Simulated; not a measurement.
The structure in question:

```yaml
crystal:
  lattice:
    - [4.55084, 0.00000, 0.00000]
    - [0.00000, 4.55084, 0.00000]
    - [0.00000, 0.00000, 4.55084]
  atoms:
    - { symbol: B, position: [0.00000, 0.00000, 0.00000] }
    - { symbol: P, position: [0.25000, 0.25000, 0.25000] }
    - { symbol: B, position: [0.00000, 0.50000, 0.50000] }
    - { symbol: P, position: [0.25000, 0.75000, 0.75000] }
    - { symbol: B, position: [0.50000, 0.00000, 0.50000] }
    - { symbol: P, position: [0.75000, 0.25000, 0.75000] }
    - { symbol: B, position: [0.50000, 0.50000, 0.00000] }
    - { symbol: P, position: [0.75000, 0.75000, 0.25000] }
```

Describe what this structure looks like.

Chemical formula BP. Space group: F-43m (No. 216). Lattice: face-centred cubic. The arrangement is known as zinc blende (sphalerite type). The cell comprises 4 formula units: 4 B, 4 P. B is coordinated by four P in a tetrahedral arrangement at 1.97 Å. About every P there are four B in a tetrahedral arrangement at 1.97 Å. The bonds build a three-dimensional framework.

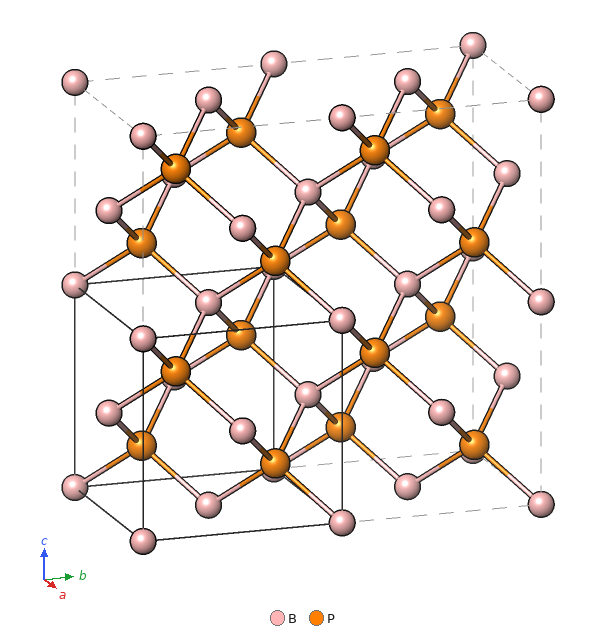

Ball-and-stick drawing of the structure, looking slightly off an axis. One conventional unit cell is drawn solid; the view covers 1×2×2 cells. Colours: boron pink, phosphorus orange.

The model was built from a structure as deposited in the Crystallography Open Database. The cell was then strained or its atoms displaced on purpose. It went into a calculation with the program.

The PBE single point behind this (2 atoms in its input) took 2.8 s of wall time on one thread (processor not recorded). Launch command: `dft run input.yaml --threads 1 --pin off --max-ram 1331MiB --backend cpu --events-out ev --progress --plain --runs-dir out`. The program was a development build.
